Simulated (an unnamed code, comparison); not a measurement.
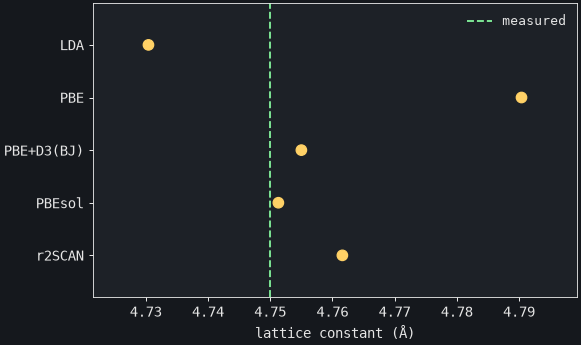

Method: density functional and related methods for the ideal system with static nuclei, beside a published experiment (unnamed code).

Lattice constant c (I4/mcm, standard setting) by several levels of theory beside the measured value for W₂B (tetragonal), space group I4/mcm (No. 140).

The measurement: X-ray diffraction with Nelson-Riley correction; W2B phase in hot-pressed two-phase W2B-W cermet.

Settings: LDA: 420 eV, k mesh 10×10×10, own relaxed cell; PBE: 420 eV, k mesh 10×10×10, own relaxed cell; PBE+D3(BJ): 420 eV, k mesh 10×10×10, own relaxed cell; PBEsol: 420 eV, k mesh 10×10×10, own relaxed cell; r2SCAN: 500 eV, k mesh 10×10×10, own relaxed cell.

The measured value is 4.75 Å. About equally near: PBEsol; PBE+D3(BJ). From nearest to farthest: PBEsol 4.751 (under 0.05 % off); PBE+D3(BJ) 4.755 (+0.1 %); r2SCAN 4.762 (+0.2 %); LDA 4.730 (−0.4 %); PBE 4.790 (+0.9 %) (values in Å). The measurement lies within the span of the levels: LDA falls short and PBE overshoots, the usual pattern of over- and underbinding.

Keep in mind: about the measurement: W2B phase within a two-phase W2B-W cermet, not single-phase; given to only 0.001 nm; about the measurement and the calculation: same axis of the same tetragonal phase; measured presumably at room temperature in a two-phase cermet and given only to 0.001 nm, computed for static nuclei.

Notes kept with the whole set of runs made for this paper; some concern runs or levels that aren't shown here:
- Cells, moduli and phonons were computed without spin-orbit coupling.

Wall times with 6 atoms in the input, where recorded: PBE single point, 2.7 s; PBE+D3(BJ) cell relaxation, 40 s; LDA cell relaxation, 48 s; PBEsol cell relaxation, 49 s; PBE cell relaxation, 56 s; r2SCAN cell relaxation, 2.2 min. They ran on 2 threads of Intel Xeon at 2.7 GHz. Launch command: `dft run input.yaml --threads 2 --pin off --max-ram 5120MiB --backend cpu --events-out ev --progress --plain --runs-dir out`. This isn't a like-for-like benchmark. The hosts were shared, and the unnamed code was a development build.
